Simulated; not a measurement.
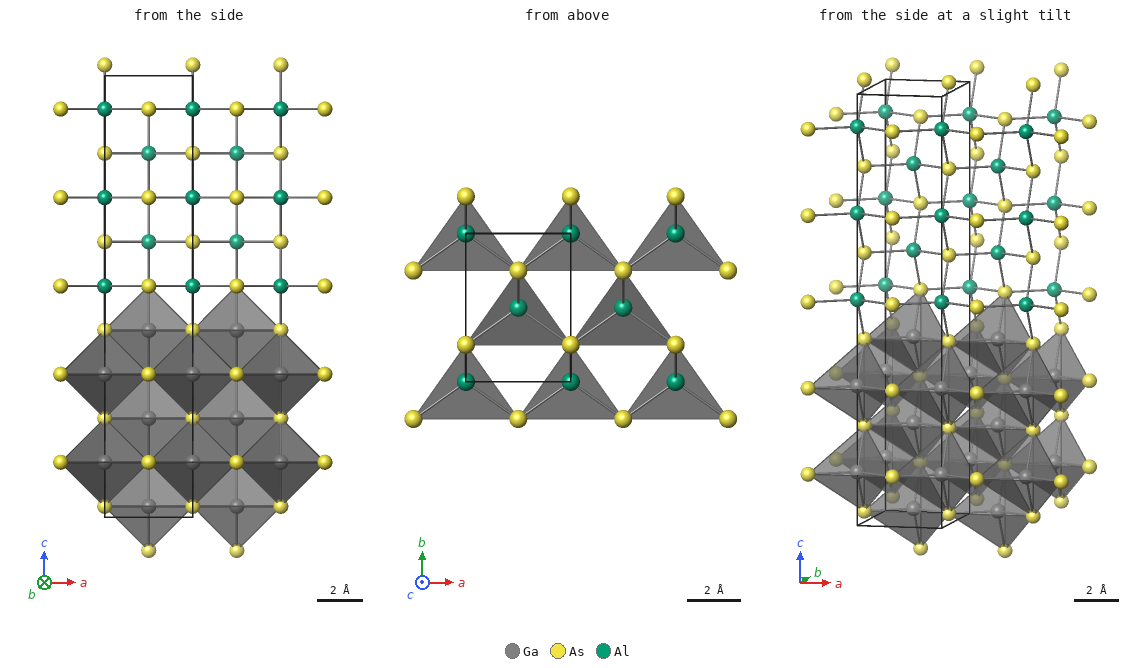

A polyhedral picture of a periodic stack of two materials, seen from the side, from above and from the side at a slight tilt; the box is the simulation cell in a reduced setting, and 2×1 cells are drawn in the plane (a layer on the cell's face shows at both ends).

Give the two components and their Miller indices.

Answer. GaAs (1 1 0) (F-43m, 10 atoms) and AlAs (1 1 0) (F-43m, 10 atoms).

Give the in-plane cell and the period of the stack.

Answer. The in-plane vectors are 4.00 and 5.66 Å long, those of GaAs, to which AlAs is strained; the stack repeats after 20.1 Å.

The atoms and the stacking vector were relaxed with DFT PBEsol, scalar-relativistic, plane waves, PAW, the in-plane cell held. The two parents, named as they started, are listed structures, not always the stable forms, and thin layers can change their stacking on relaxation.

The PBEsol cell relaxation behind this (20 atoms in its input) took 27 min on 2 threads of Arm Neoverse N1, with a peak memory of 2.7 GiB. The host was shared with other jobs. The program was a development build.
